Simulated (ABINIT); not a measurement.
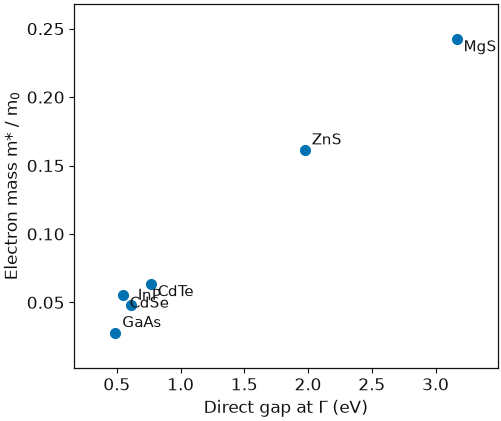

Electron mass at the conduction-band bottom at Γ (harmonic mean of the principal masses, from density-functional perturbation theory in ABINIT) against the direct gap on the same cell, functional and potentials, for zincblende compounds. No spin polarisation, no spin-orbit coupling; potentials: PseudoDojo NC SR LDA v0.4.1 standard, PseudoDojo NC SR PBE v0.4.1 standard, PseudoDojo NC SR PBEsol v0.4 stringent and PseudoDojo NC SR PBEsol v0.4.1 standard.

**How does the electron mass follow the gap?**

The two-band k·p rule m0/m* = 1 + Ep/Eg turns each pair into an energy Ep: GaAs 17.0, CdSe 9.3, InP 12.2, CdTe 11.3, ZnS 10.3 and MgS 9.9 eV, with a median of 10.8 eV. Ep varies from compound to compound, so the gap fixes the mass only roughly.

```
compound  functional  a (Å)  gap at Γ (eV)   m*/m0
    GaAs         LDA  5.601          0.489  0.0279
    CdSe         PBE  6.141          0.547   0.055
     InP      PBEsol  5.861          0.611   0.048
    CdTe         PBE  6.482          0.768   0.064
     ZnS      PBEsol  5.404          1.975   0.161
     MgS         LDA  5.666          3.166   0.243
```

This Ep is only what the two-band rule gives at this level of theory; tabulated Kane energies are larger. An understated gap makes such a mass too light. Spin-orbit coupling is left out, which matters for Te, In, Se and As. GaAs: the cell was built by a generator and isn't the measured one. The usual form of CdSe is wurtzite, though both occur. CdTe: the cell was built from a pattern and not relaxed, so its bond lengths can be off. The usual form of MgS is rocksalt.

Cost: 12 timed runs behind this (inputs of 2 atoms) needed 18 s to 6 min of wall time each (median 53 s), on 1 to 4 threads or MPI ranks of various Arm Neoverse and Intel Xeon processors. Of these: LDA single point (2 runs), 19 to 43 s each on one thread; PBEsol single point (2 runs), 39 to 51 s each on one thread; PBE single point (2 runs), 35 s to 2.8 min each on 1 to 4 threads or MPI ranks. Each time covers all that its run computed. The hosts were shared with other jobs, which can slow a run.
